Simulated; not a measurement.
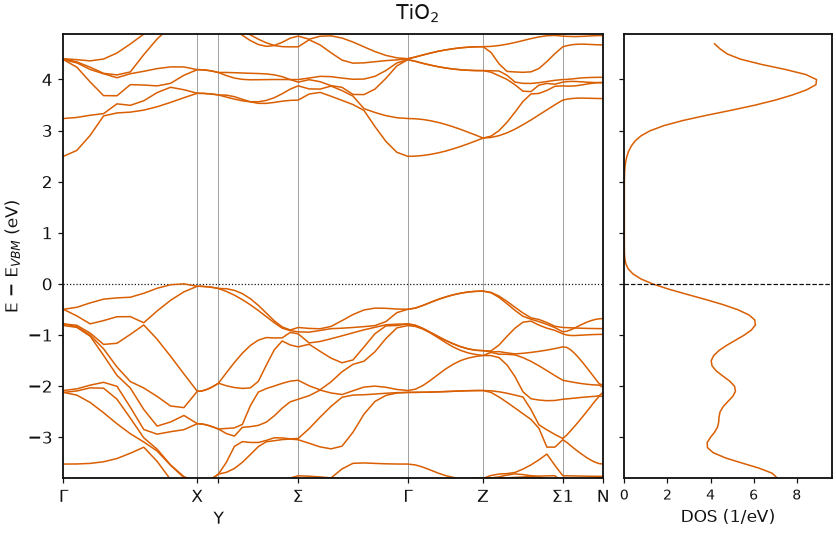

Band structure and density of states. Energies are counted from the top of the valence band. The path runs straight from each named point to the next. The DOS curve is built from the levels of the k mesh with Gaussians 0.55 eV wide, which also blur the band edges; ripples of that width can come from the mesh.

Q: Which Bravais lattice do the labels of the path belong to?

A: A body-centred tetragonal lattice: the path Γ–X–Y–Σ–Γ–Z–Σ1–N runs through the special points of its Brillouin zone.

System: anatase TiO2, space group I4_1/amd, 6 atoms in the primitive cell; a = 3.784 Å, c = 9.515 Å (tetragonal axes).

Method: r2SCAN, all-electron LAPW, no spin polarisation, no spin-orbit coupling, 10×10×10 k mesh, Fermi-Dirac smearing of 0.05 eV.

Q: Is there a gap? Give its size, its kind and where the band edges lie.

A: A semiconductor. The gap along this path is 2.50 eV and indirect, from the valence-band top between Γ and X to the conduction-band bottom at Γ; the smallest direct gap is 2.85 eV, between Γ and Z. At X the top valence band lies only 0.05 eV lower.

LDA, GGA and most meta-GGA functionals understate gaps. In reduced coordinates of the cell that was run, X is (−0.5, 0.5, 0), Y is (−0.5, 0.5, −0.079), Σ is (−0.29, 0.29, −0.29), Z is (0.5, 0.5, −0.5), Σ1 is (0.29, 0.71, −0.71) and N is (0, 0.5, −0.5).

The r2SCAN band structure behind this (6 atoms in its input) took 50 s of wall time on 4 threads of Arm Neoverse V1, with a peak memory of 1.1 GiB. Command: `dft run input.yaml --threads 4 --pin off --max-ram 12288MiB --backend cpu --events-out ev --progress --plain --runs-dir out`. The host was shared, and the program was a development build.
